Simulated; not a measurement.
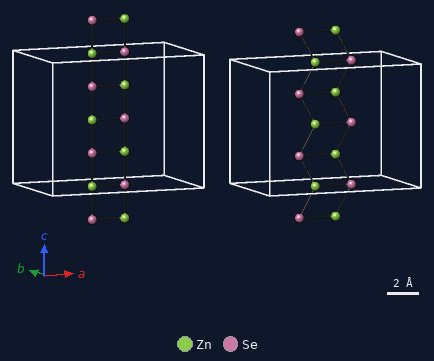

Two geometries of a wire of composition ZnSe, drawn at one scale. One is the start of a relaxation, the other its converged end. Style: ball-and-stick. Shown: the 2 repeat of the cell, with the vacuum cut short, slightly off an axis.

These are results of DFT PBE, scalar-relativistic, plane waves, PAW, not measurements. (plane-wave cutoff 420 eV; k-point mesh 1 × 1 × 15; occupations gaussian; smearing width 0.05 eV; collinear spin; cell relaxed at fixed a, b, alpha, beta, gamma; force threshold 0.01 eV/Å; at most 45 steps)

### Which one is relaxed?

The right one is the relaxed one. Case: ladder chain of atoms. The largest moves relative to the structure's centre, 0.70 Å, are those of Se atoms. Largest moves by element: Se 0.70 Å, Zn 0.44 Å. Along the periodic axis the drawn cell goes c 8.935 → 8.329 Å (−6.8 %). Near-neighbour distances that change, for instance: Se–Se 3.239 → 4.287 Å, Se–Zn 2.345 → 2.608 Å, Se–Zn 2.234 → 2.374 Å. Bond angles that change, for instance: Se–Zn–Se 180.0° → 122.6°, Zn–Se–Zn 180.0° → 122.6°, Se–Zn–Se 90.0° → 118.7°. The energy falls by 1.459 eV per cell of the calculation in 9 accepted moves (11 points after the start). Largest force component: 1.8 eV/Å at the start, 0.0012 eV/Å at the end. The line search rejected the trial step at point 7 of the run, counted from 0. The SCF was repeated once at an unchanged geometry on a basis and grid sized afresh for the cell, which shifted the energy by 2.0 meV per cell of the calculation at most. The program noted that the starting moments weren't kept.

Run time: the PBE cell relaxation behind this (4 atoms in its input) took 3.1 min (wall time) on 2 threads of Arm Neoverse V1, with a peak memory of 0.81 GiB. Command: `dft run input.yaml --threads 2 --pin off --max-ram 5120MiB --backend cpu --events-out ev --progress --plain --runs-dir out`. The host was shared, and the program was a development build.
